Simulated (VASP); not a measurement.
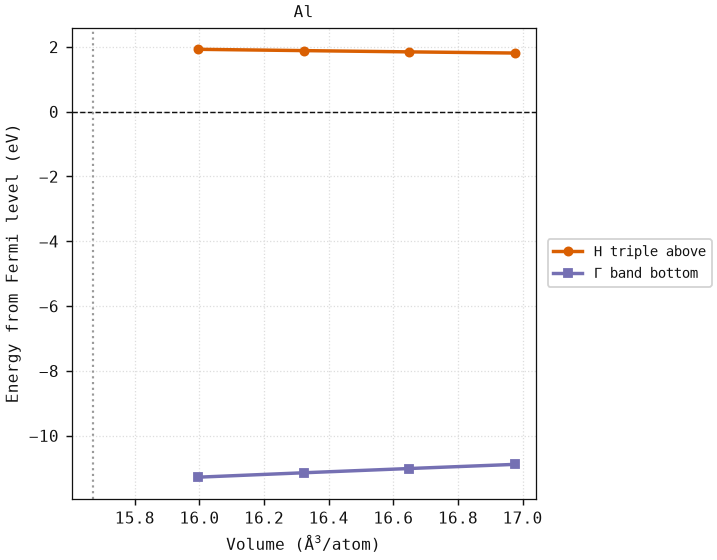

Levels at named k points against volume, from the Fermi level of each run. Each is named by its point, its degeneracy (spin aside) and its side of the Fermi level at the middle volume, where it is the nearest level on that side; the band bottom is the lowest valence level above the core-like shells. One run is left out (dotted line).

System: bcc Al, space group Im-3m (No. 229), 1 atom in the primitive cell. The cell is scaled at fixed shape and fractional positions; at the middle volume, cubic a = 3.196 Å. VASP; LDA, VASP PAW LDA potentials, release 64 (Al), no spin polarisation, no spin-orbit coupling, 10×10×10 k mesh, 520 eV cutoff, Fermi-Dirac smearing of 0.05 eV.

```csv
volume,H triple above (eV),Γ band bottom (eV)
16.00 Å³/atom,1.93,−11.28
16.32 Å³/atom,1.89,−11.15
16.65 Å³/atom,1.85,−11.02
16.98 Å³/atom,1.81,−10.89
```

Q: Estimate the levels at 15.67 Å³/atom.

A: Fits against the logarithm of the volume give +1.96 eV for H triple above and −11.42 eV for Γ band bottom. The run gives +1.97 and −11.42 eV; the largest miss is under 0.01 eV.

Q: How does the occupied bandwidth scale with volume?

A: The Fermi level lies 11.42 eV above the band bottom at the smallest volume and 10.89 eV at the largest, a power law of about V^−0.60; free electrons give V^−0.67, and a width of 11.8 eV for 3 electrons an atom at the middle volume, against 11.1 eV here.

The k mesh is thin for a metal, so its Fermi level is uncertain. This isn't the form of Al at room conditions, which is fcc. The Fermi level is that of this mesh and smearing. The pressure runs from 3 to −3 GPa along the series.

Time and hardware: 5 timed runs behind this (LDA equation of state) took 2.1 to 2.7 s of wall time each (median 2.2 s), on one MPI rank of Intel Xeon Platinum 8488C (Sapphire Rapids). Launch command: `mpirun -np 1 vasp_std > vasp.out`. The hosts were shared, so the times are rough.
